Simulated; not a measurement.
Single-point calculation of B₂₄N₂₃ (part 2 of 2)

Continued. System: B₂₄N₂₃ (defect cell, 47 atoms in the cell). Method: DFT PBE, scalar-relativistic, plane waves, PAW, spin-polarised; cutoff 420 eV, 2×2×2 k-mesh, Gaussian smearing of 0.05 eV, collinear spins. The structure derives from an entry of the Crystallography Open Database.

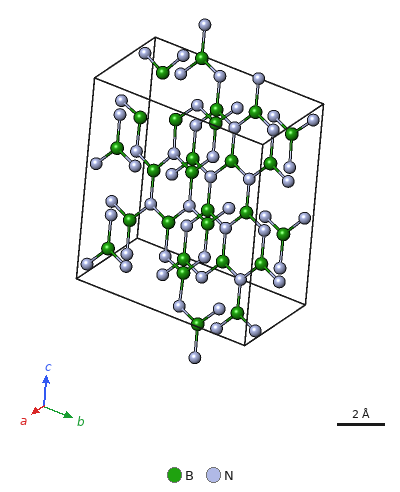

*The input geometry (ball-and-stick view of the cell of the calculation, seen slightly off an axis; bonded neighbours outside the cell are drawn too). An atom can appear more than once, as a periodic image.*

**What the program printed, continued**
```
  k-point 1 ↑: bands = ["-12.7817", "-12.6911", "-12.4947", "-12.4059", "-11.9666", "-11.8472", "-11.8445", "-11.6755", "-10.7323", "-10.6953", "-10.6018", "-10.5637", "-10.5612", "-10.5552", "-10.5536", "-10.3399", "-10.1503", "-10.0334", "-9.9818", "-9.9124", "-9.7035", "-9.6422", "-9.6388", "-4.0799", "-3.9818", "-3.8826", "-3.8806", "-3.7564", "-3.0384", "-2.9956", "-2.9760", "-2.9330", "-2.9315", "-2.9234", "-2.9212", "-2.9162", "-2.9147", "-2.7833", "-2.2748", "-1.3942", "-1.3512", "-1.1771", "-1.1759", "-1.0484", "-1.0416", "-0.9474", "-0.9361", "-0.7829", "-0.7794", "-0.4107", "-0.4067", "-0.3218", "-0.1580", "0.3426", "0.4545", "0.4933", "0.4947", "0.5024", "0.5068", "0.7896", "0.8534", "0.9087", "0.9617", "1.0116", "1.0222", "1.0272", "1.2572", "1.6622", "1.6665", "1.7525", "1.7568", "1.7883", "1.8964", "1.9059", "2.5136", "2.5598", "2.5923", "2.6047", "2.6109", "2.6134", "2.6992", "2.7533", "2.7559", "2.7637", "2.8197", "2.8550", "2.9175", "3.2922", "3.6319", "3.9094", "4.1465", "4.3351", "4.4519", "7.1858", "9.0274", "9.0882", "9.1629", "9.1867", "10.0518", "10.1228", "10.1347", "10.2477", "10.6641", "10.6991", "10.7557", "10.7803", "10.7810", "10.8035", "10.8206", "10.9284", "10.9288"]
  k-point 2 ↑: bands = ["-12.7389", "-12.6634", "-12.5304", "-12.4513", "-12.0125", "-11.8766", "-11.7975", "-11.6369", "-10.7501", "-10.7176", "-10.6468", "-10.5671", "-10.5368", "-10.5348", "-10.5135", "-10.3339", "-10.1348", "-10.0266", "-9.9984", "-9.9197", "-9.6939", "-9.6487", "-9.6398", "-4.0719", "-3.9746", "-3.8911", "-3.8846", "-3.7638", "-3.0420", "-3.0007", "-2.9859", "-2.9330", "-2.9263", "-2.9215", "-2.9158", "-2.9151", "-2.9111", "-2.7785", "-2.2702", "-1.3952", "-1.3492", "-1.1801", "-1.1798", "-1.0511", "-0.9426", "-0.7875", "-0.7860", "-0.7767", "-0.6952", "-0.4035", "-0.4004", "-0.3311", "-0.1486", "0.2737", "0.3429", "0.4007", "0.4482", "0.4975", "0.5018", "0.5035", "0.5098", "0.6184", "0.7580", "0.8016", "1.0269", "1.6164", "1.6523", "1.6653", "1.7481", "1.7520", "1.7568", "1.7933", "1.9078", "1.9084", "2.1402", "2.1602", "2.2040", "2.4427", "2.5202", "2.6085", "2.6121", "2.6880", "3.0216", "3.1190", "3.2622", "3.2723", "3.2983", "3.5035", "3.7689", "3.8734", "3.9551", "4.2346", "4.3707", "7.2101", "9.0832", "9.1216", "9.1500", "9.1881", "9.8603", "9.8989", "10.1182", "10.2551", "10.5211", "10.5494", "10.6003", "10.6112", "10.6380", "10.9177", "11.2320", "11.2704", "11.2850"]
  k-point 7 ↓: bands = ["-12.6615", "-12.6121", "-12.5950", "-12.4924", "-12.0320", "-11.8941", "-11.7592", "-11.6043", "-10.7604", "-10.7319", "-10.6617", "-10.5723", "-10.5142", "-10.5137", "-10.4801", "-10.3109", "-10.1092", "-10.0166", "-10.0144", "-9.9248", "-9.6838", "-9.6535", "-9.6389", "-3.9994", "-3.9576", "-3.9020", "-3.8871", "-3.7311", "-3.0219", "-2.9985", "-2.9802", "-2.9303", "-2.9202", "-2.9172", "-2.9155", "-2.9124", "-2.8938", "-2.7461", "-2.2384", "-1.3758", "-1.2956", "-1.1820", "-1.1815", "-1.0348", "-0.9086", "-0.7901", "-0.7808", "-0.3918", "-0.3894", "-0.3120", "-0.1298", "-0.1174", "-0.1033", "-0.0969", "-0.0081", "0.0542", "0.3299", "0.3573", "0.4432", "0.5025", "0.5038", "0.5116", "0.5166", "0.8067", "1.0778", "1.6633", "1.6891", "1.7489", "1.7630", "1.8064", "1.9104", "1.9174", "1.9640", "1.9702", "1.9782", "2.0295", "2.0374", "2.3851", "2.5237", "2.6072", "2.6140", "2.7847", "3.4298", "3.5013", "3.5247", "3.5396", "3.5526", "3.5653", "3.5747", "3.8249", "4.0541", "4.1290", "4.1560", "7.7029", "9.3226", "9.3709", "9.4125", "9.5020", "9.5618", "9.6167", "10.2850", "10.4176", "10.4300", "10.4850", "10.5412", "10.6671", "10.6825", "10.9355", "11.5154", "11.5897", "11.6160"]
--- Löwdin populations: 47 sites ---
  site symbol       q [e]    m [muB]
     0      B      2.6076     0.0036
     1      B      2.6078     0.0037
     2      B      2.6038     0.0006
     3      B      2.6039     0.0005
     4      B      2.6046     0.0000
     5      B      2.6047    -0.0001
     6      B      2.6061     0.0014
     7      B      2.6063     0.0016
     8      B      2.6047    -0.0000
     9      B      2.6047    -0.0000
    10      B      2.6038     0.0006
    11      B      2.6041     0.0005
    12      B      2.7702     0.1864
    13      B      2.6131     0.0375
    14      B      2.7681     0.1812
    15      B      2.5994     0.0106
    16      B      2.6001     0.0106
    17      B      2.6138     0.0369
    18      B      2.6003     0.0098
    19      B      2.6004     0.0098
    20      B      2.6000     0.0107
    21      B      2.6138     0.0368
    22      B      2.5993     0.0106
    23      B      2.7666     0.1817
    24      N      5.3336     0.0013
    25      N      5.3179    -0.0046
    26      N      5.3177    -0.0049
    27      N      5.3396    -0.0034
    28      N      5.3177    -0.0043
    29      N      5.3330     0.0003
    30      N      5.3330     0.0004
    31      N      5.3396    -0.0034
    32      N      5.3177    -0.0044
    33      N      5.3177    -0.0050
    34      N      5.3180    -0.0046
    35      N      5.3361     0.0050
    36      N      5.3363     0.0048
    37      N      5.3369     0.0039
    38      N      5.3370     0.0037
    39      N      5.3385     0.0016
    40      N      5.3385     0.0014
    41      N      5.3389     0.0005
    42      N      5.3388     0.0005
    43      N      5.3385     0.0015
    44      N      5.3385     0.0015
    45      N      5.3368     0.0041
    46      N      5.3372     0.0035
  spilling = 0.007247 (of n_electrons = 187.000000)
--- Band densities, each state counted as filled ---
  window                                       electrons  max residual (eV)  cut levels
  e_range: [-0.25, 0.25]             0.250000 + 0.750000             1.3e-4           0
  e_range: [-1.2, 0]                 0.875000 + 0.000000             3.1e-6           0
  e_range: [0, 1.2]                  0.250000 + 1.000000             1.5e-4           0
```

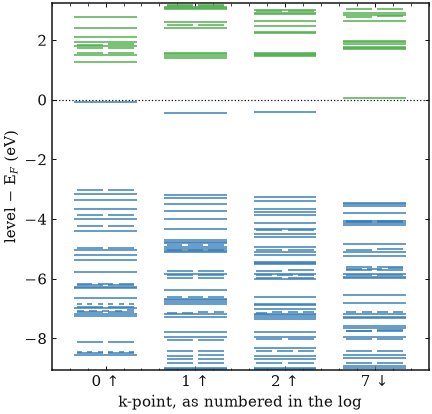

*Kohn–Sham levels near the Fermi level (dotted) at the few k-points that the log prints; levels within 0.02 eV of each other stand side by side.*

The system is metallic on the full mesh.

The run was set up as follows.

**Input file**
```yaml
crystal:
  lattice:
    - [3.74736, -2.163539, -6.6357]
    - [3.74736, -2.163539, 6.6357]
    - [-7.49472, -4.327079, 0.0]
  atoms:
    - { symbol: B, position: [0.7079427615, 0.9582568789, 0.8331790128] }
    - { symbol: B, position: [0.2085213868, 0.4575974773, 0.833190539] }
    - { symbol: B, position: [0.3749884708, 0.6245921307, 0.6665821433] }
    - { symbol: B, position: [0.8749247152, 0.1246065038, 0.666567878] }
    - { symbol: B, position: [0.0411663995, 0.2916108285, 0.4999255913] }
    - { symbol: B, position: [0.5415764679, 0.7911925969, 0.4999147961] }
    - { symbol: B, position: [0.7078571555, 0.9581755576, 0.3331835958] }
    - { symbol: B, position: [0.2076860492, 0.4583245998, 0.3331949055] }
    - { symbol: B, position: [0.3740808004, 0.6252066923, 0.1664513114] }
    - { symbol: B, position: [0.8746180877, 0.1246554472, 0.1664356291] }
    - { symbol: B, position: [0.0411615198, 0.2915869151, -0.0002062652] }
    - { symbol: B, position: [0.5413959215, 0.7913411329, -0.0002302469] }
    - { symbol: B, position: [0.6118316279, 0.3602416323, 0.8331900123], spin: 0.04 }
    - { symbol: B, position: [0.1245988244, 0.8741750589, 0.8332800117], spin: 0.01 }
    - { symbol: B, position: [0.3078634732, 0.0562552247, 0.6811805564], spin: 0.03 }
    - { symbol: B, position: [0.788997931, 0.5390097462, 0.6673368493] }
    - { symbol: B, position: [0.9635338695, 0.7128605118, 0.5033691362] }
    - { symbol: B, position: [0.458407642, 0.2097880461, 0.4986602819], spin: 0.01 }
    - { symbol: B, position: [0.6244337105, 0.3757506693, 0.3292651326] }
    - { symbol: B, position: [0.1289181168, 0.8794162928, 0.3373699707] }
    - { symbol: B, position: [0.2924342503, 0.0437109111, 0.1632218182] }
    - { symbol: B, position: [0.7937456421, 0.5437010586, 0.1679322107], spin: 0.01 }
    - { symbol: B, position: [0.9551908325, 0.7046302239, -0.0007708159] }
    - { symbol: B, position: [0.457096559, 0.211106776, -0.0143446166], spin: 0.03 }
    - { symbol: "N", position: [0.9572819447, 0.7065878406, 0.833293379] }
    - { symbol: "N", position: [0.1344560484, 0.8826640496, 0.6720085202] }
    - { symbol: "N", position: [0.6200003658, 0.3707256576, 0.6689626752] }
    - { symbol: "N", position: [0.792364581, 0.5425136328, 0.4999719462] }
    - { symbol: "N", position: [0.2972496385, 0.0483029049, 0.5076739053] }
    - { symbol: "N", position: [0.4581161021, 0.2100085831, 0.3311745705] }
    - { symbol: "N", position: [0.9612887676, 0.7110743801, 0.3353919894] }
    - { symbol: "N", position: [0.1254657292, 0.8759851475, 0.1666185723] }
    - { symbol: "N", position: [0.6226040846, 0.3741935613, 0.1589714061] }
    - { symbol: "N", position: [0.7853374356, 0.5337951035, -0.002449784] }
    - { symbol: "N", position: [0.2940025731, 0.0455239095, -0.0054022787] }
    - { symbol: "N", position: [0.8754490589, 0.1241456845, 0.8331941977] }
    - { symbol: "N", position: [0.3746190548, 0.6249113178, 0.8331806855] }
    - { symbol: "N", position: [0.5421354809, 0.79052325, 0.6664599791] }
    - { symbol: "N", position: [0.0409209669, 0.2916898324, 0.6664505867] }
    - { symbol: "N", position: [0.2078733727, 0.4582018329, 0.4998450086] }
    - { symbol: "N", position: [0.7081345351, 0.9578995454, 0.4998373522] }
    - { symbol: "N", position: [0.8745107033, 0.1248965866, 0.3331870581] }
    - { symbol: "N", position: [0.3743429909, 0.625053448, 0.3331890331] }
    - { symbol: "N", position: [0.5410437163, 0.7917023766, 0.1665175496] }
    - { symbol: "N", position: [0.0410813719, 0.2916355097, 0.1665325003] }
    - { symbol: "N", position: [0.2071648597, 0.458894403, -7.95487e-05] }
    - { symbol: "N", position: [0.7085415169, 0.9575214346, -0.0001131783] }
magnetization:
  spin_polarized: true
basis:
  ecutwfc: 420
  fft_grid_basis: typed
kpoints:
  mp_grid: { grid: [2, 2, 2] }
hamiltonian:
  xc: pbe
  pseudopotentials: { kind: paw }
scf:
  occupations: { method: gaussian, width: 0.05 }
  n_extra_bands: 17
output:
  forces: true
  stress: false
  eigenvalues: true
  bader: false
  write_density: false
  volumetric_format: npy
  populations: true
  band_densities:
    - { e_range: [-0.25, 0.25] }
    - { e_range: [-1.2, 0.0] }
    - { e_range: [0.0, 1.2] }
  dos:
    e_range: [-30, 8]
    de: 0.02
    method: { smearing: { sigma: 0.03, scheme: gaussian } }
    projected: { site_lists: { B: [B], "N": ["N"] } }
checkpoint:
  read: start.run
  write: ck
  compress: false
  write_wavefunctions: false
  write_every: 100000
```

Launched with:
```bash
dft run input.yaml --threads 4 --pin off --max-ram 10240MiB --backend cpu --events-out ev --progress --plain --runs-dir out
```

**Summary**

```json
{"quantity": "outcome", "value": "converged"}
{"quantity": "electrons treated", "value": "187"}
{"quantity": "free energy", "value": "−12626.0975 eV"}
{"quantity": "Fermi energy", "value": "7.634 eV"}
{"quantity": "gap on the k-point mesh", "value": "none (metallic)"}
{"quantity": "net moment of the cell", "value": "0.74 μB"}
{"quantity": "integrated absolute moment", "value": "0.83 μB"}
{"quantity": "largest force (length of the vector)", "value": "0.033 eV/Å"}
{"quantity": "hardware", "value": "4 threads of Arm Neoverse V1, 24 GiB of memory available, shared host"}
{"quantity": "wall time", "value": "19 s (CPU time 75 s)"}
{"quantity": "peak memory", "value": "1.7 GiB"}
```

**Remarks**

Notes on the run: no lower state was ruled out.
